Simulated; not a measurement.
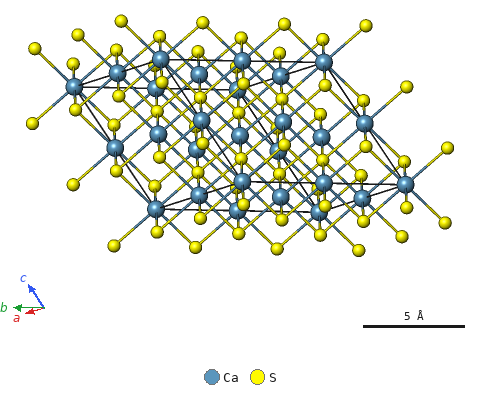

Starting frame of a dynamics run of a 16-atom cell of CaS (set up in Fm-3m). A ball-and-stick model of the reduced simulation cell, seen from a free direction. Bonds to atoms that aren't drawn are left out. Lengths and directions refer to the drawn axes.

All numbers below come from an electronic-structure code, DFT PBE, scalar-relativistic, plane waves, PAW.

The input:
```yaml
crystal:
  lattice:
    - [-5.7236567266, -5.7236567266, 0.0]
    - [-5.7236567266, 0.0, -5.7236567266]
    - [0.0, -5.7236567266, -5.7236567266]
  atoms:
    - { symbol: Ca, position: [0.5, 0.5, 0.5] }
    - { symbol: Ca, position: [0.0, 0.5, 0.5] }
    - { symbol: Ca, position: [0.5, 0.0, 0.5] }
    - { symbol: Ca, position: [0.0, 0.0, 0.5] }
    - { symbol: Ca, position: [0.5, 0.5, 0.0] }
    - { symbol: Ca, position: [0.0, 0.5, 0.0] }
    - { symbol: Ca, position: [0.5, 0.0, 0.0] }
    - { symbol: Ca, position: [0.0, 0.0, 0.0] }
    - { symbol: S, position: [0.25, 0.25, 0.25] }
    - { symbol: S, position: [0.75, 0.25, 0.25] }
    - { symbol: S, position: [0.25, 0.75, 0.25] }
    - { symbol: S, position: [0.75, 0.75, 0.25] }
    - { symbol: S, position: [0.25, 0.25, 0.75] }
    - { symbol: S, position: [0.75, 0.25, 0.75] }
    - { symbol: S, position: [0.25, 0.75, 0.75] }
    - { symbol: S, position: [0.75, 0.75, 0.75] }
basis:
  ecutwfc: 420
kpoints:
  mp_grid: { grid: [2, 2, 2], shift: [0.5, 0.5, 0.5] }
hamiltonian:
  xc: pbe
scf:
  occupations: { method: fermi_dirac, width: 0.0689 }
  lower_state_search: "off"
  convergence: { dr2_threshold: 1.0e-07 }
output:
  forces: true
  stress: true
md:
  timestep: 3.0
  n_steps: 40
  ensemble: npt_langevin
  temperature: 800.0
  initial_velocities: maxwell_boltzmann
  seed: 31094
  friction: 0.02
  pressure: 0.0
```

Run as
```bash
dft run input.yaml --threads 4 --pin off --max-ram 5120MiB --backend cpu --events-out ev --progress --plain --runs-dir out
```

**What does the trajectory do?**

The mean temperature in the second half is 782 K (standard deviation 111 K). The potential energy still changes at the end, so equilibrium isn't shown. The potential energy in the second half lies on average 85.2 meV per atom above the first frame. The mean pressure there is 2.2 GPa. The volume ends −0.5 % from the start. In the second half of the run the atoms are, in the root-mean-square, this far from where they began (common drift taken out): S 0.21 Å, Ca 0.19 Å. That is small against the typical shortest distance between atoms in the first frame, about 2.9 Å: the atoms vibrate about their sites and the arrangement holds. The conserved quantity stays between −0.18 and 0.16 meV per atom of its start. A straight-line fit has a slope that amounts to −0.18 meV per atom over 120 fs (0.2 % of the mean kinetic energy), and the ripple about it is 0.2 % of the kinetic energy's fluctuation. With a drift under 2 % and a ripple under 7 %, the integration is accurate.

Along the run (each row but the first and the last is the mean over the interval that it begins):

```csv
time (fs),potential energy (meV/atom),T (K),p (GPa)
0.0,0.0,750,0.1
12.0,20.9,468,0.1
24.0,43.6,378,0.5
36.0,53.8,443,1.2
48.0,55.7,627,1.6
60.0,64.0,667,2.0
72.0,78.9,734,2.5
84.0,92.6,703,2.5
96.0,94.5,857,2.3
108.0,93.9,928,1.9
120.0,93.3,862,1.8
```

The paths of the atoms, magnified 2 times:

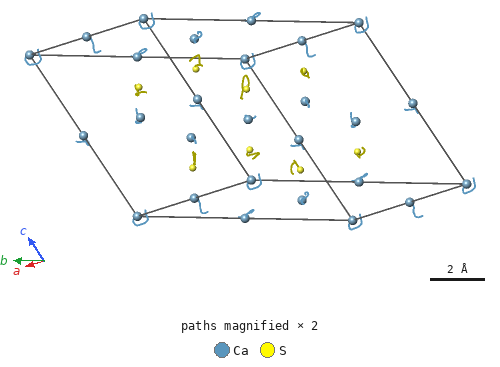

Cost: 100 s on 4 threads of Arm Neoverse V2 (shared host), peak memory 0.93 GiB.
